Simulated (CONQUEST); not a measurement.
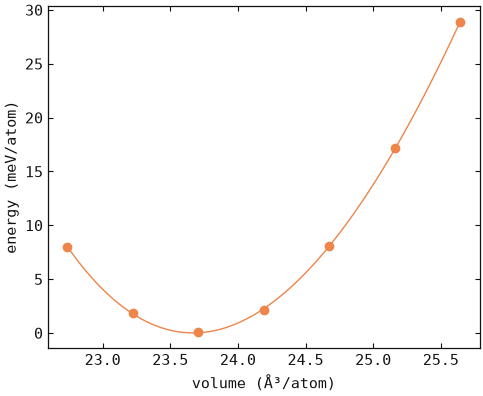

The plot gives the computed energy against volume.

Method: DFT in numerical atomic orbitals with pseudopotentials, no spin polarisation; energies at scaled volumes of the given cell, shape and fractions fixed, counted from the fit's minimum, third-order Birch-Murnaghan fit (CONQUEST 1.3). Level: LDA.

For which of these solids was it computed?
A. SnS, Pnma (No. 62)
B. ZnS, P6_3mc (No. 186)
C. Pb, Fm-3m (No. 225)

A, SnS: energy from 0.04 meV/atom to 28.87 meV/atom, V0 23.67 Å³/atom, B0 65.2 GPa. The others give: Pb, energy from 0.12 meV/atom to 29.73 meV/atom, V0 29.51 Å³/atom, B0 47.6 GPa; ZnS, energy from 0.38 meV/atom to 36.23 meV/atom, V0 19.18 Å³/atom, B0 78.4 GPa.

For Pb, limits of the calculation: spin-orbit coupling left out, heavy elements.

For SnS, limits of the calculation: the atomic fractions, and in a volume scan the shape, are frozen while scaling, which makes layered, chain and framework solids too stiff.

For ZnS, limits of the calculation: the atomic fractions, and in a volume scan the shape, are frozen while scaling, which makes layered, chain and framework solids too stiff.

Timing: 3 timed runs behind this (LDA equation of state) needed 2.8 to 19 min of wall time each, on one thread of various Intel Xeon processors. The hosts were shared with other jobs.
